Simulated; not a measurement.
# Ta$_{12}$H (slab): what the fields show

Input file:

```
crystal:
  lattice:
    - [5.7483122763, 0.0, 0.0]
    - [-1.9161040921, 5.419560788, 0.0]
    - [0.0, 0.0, 21.5270921065]
  atoms:
    - { symbol: Ta, position: [0.25, 0.25, 0.1858123698] }
    - { symbol: Ta, position: [0.25, 0.75, 0.1858123698] }
    - { symbol: Ta, position: [0.75, 0.25, 0.1858123698] }
    - { symbol: Ta, position: [0.75, 0.75, 0.1858123698] }
    - { symbol: Ta, position: [0.0, 0.0, 0.2909752139] }
    - { symbol: Ta, position: [0.0, 0.5, 0.2909752139] }
    - { symbol: Ta, position: [0.5, 0.0, 0.2909752139] }
    - { symbol: Ta, position: [0.5, 0.5, 0.2909752139] }
    - { symbol: Ta, position: [0.25, 0.25, 0.396109798] }
    - { symbol: Ta, position: [0.25, 0.75, 0.396109798] }
    - { symbol: Ta, position: [0.75, 0.25, 0.396109798] }
    - { symbol: Ta, position: [0.75, 0.75, 0.396109798] }
    - { symbol: H, position: [0.25, 0.25, 0.5712379566], spin: 1.0 }
basis:
  ecutwfc: 420
kpoints:
  mp_grid: { grid: [5, 5, 1] }
hamiltonian:
  xc: pbe
scf:
  occupations: { method: gaussian, width: 0.1 }
output:
  forces: true
  eigenvalues: true
  populations: true
  write_density: true
  write_potential: true
  elf: true
  volumetric_format: npy
magnetization:
  spin_polarized: true
efield:
  axis: 3
  dipole_correction: true
  ramp_width: 0.04
```

Run with:

```sh
dft run input.yaml --threads 4 --pin off --max-ram 12288MiB --backend cpu --events-out ev --progress --plain --runs-dir out
```

Spin-polarised.

Computed with an electronic-structure code, DFT PBE, scalar-relativistic, plane waves, PAW.

The density is the valence pseudo-density of a PAW calculation; it isn't the true density close to the nuclei.

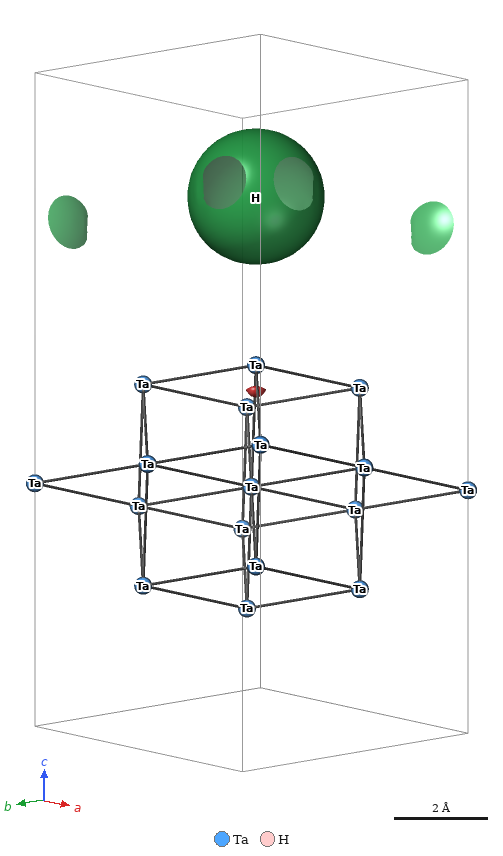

Figure 1. Isosurfaces of the magnetisation density (up minus down) at +0.008 (green) and −0.008 e/Å³ (red), seen at an oblique angle. Sticks mark near contacts.

**Which atoms carry the moments, and with what signs?**

The largest spin moments sit on H: +0.9 μB in one cell of 13 atoms: a single local moment. The cell of the calculation (13 atoms) carries 1.0 μB of net spin moment.

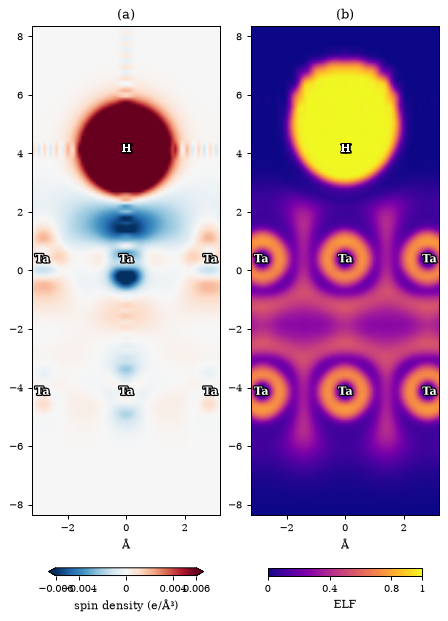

Figure 2. (a) spin density (up minus down); (b) electron localisation function on the (010) plane of the calculation cell, a cut from vacuum to vacuum.

**Describe what can be read from this map.**

- The plane passes through Ta and H nuclei.
- Ta–H (3.77 Å): the ELF climbs to about 1 towards the hydrogen.
- Ta–Ta (2.87 Å): the ELF is about 0.35 at the midpoint.
- The features right at Ta lie inside the PAW spheres, where the map follows smoothed inner orbitals and isn't to be read closely.

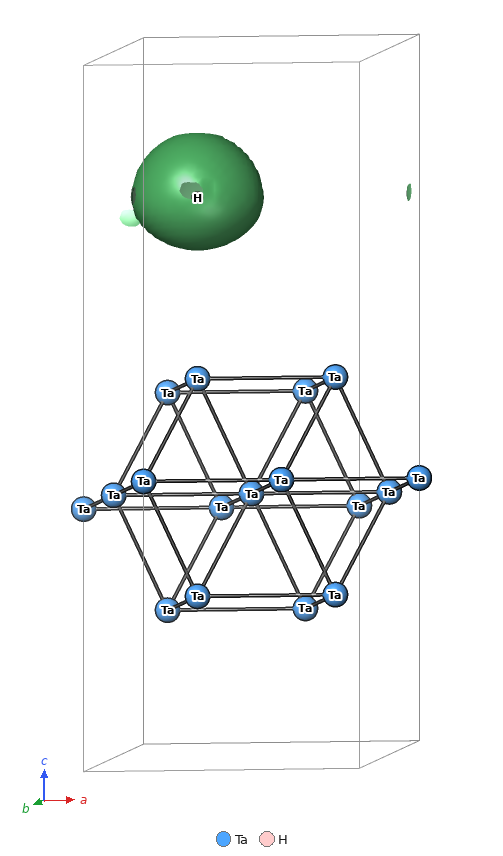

Figure 3. Isosurface of the electron localisation function at 0.75 (green), seen at an oblique angle. Core shells and regions of very low density are left out. Sticks mark near contacts.

**What do the ELF domains correspond to?**

At this value the surface marks out one region around a hydrogen nucleus, counted in one cell of 13 atoms. Counts are for one cell; the picture repeats the cell along the surface. Along the contacts the grid gives the following. Ta–Ta (2.81 Å): the ELF is about 0.35 at the midpoint.

**Metal or insulator at this level of theory?**

It is metallic or semimetallic at this level of theory: no gap opens.

Cost: the PBE single point behind this (13 atoms in its input) took 69 s on 4 threads of Arm Neoverse V1, with a peak memory of 1.9 GiB. The host was shared with other jobs. The program was a development build.
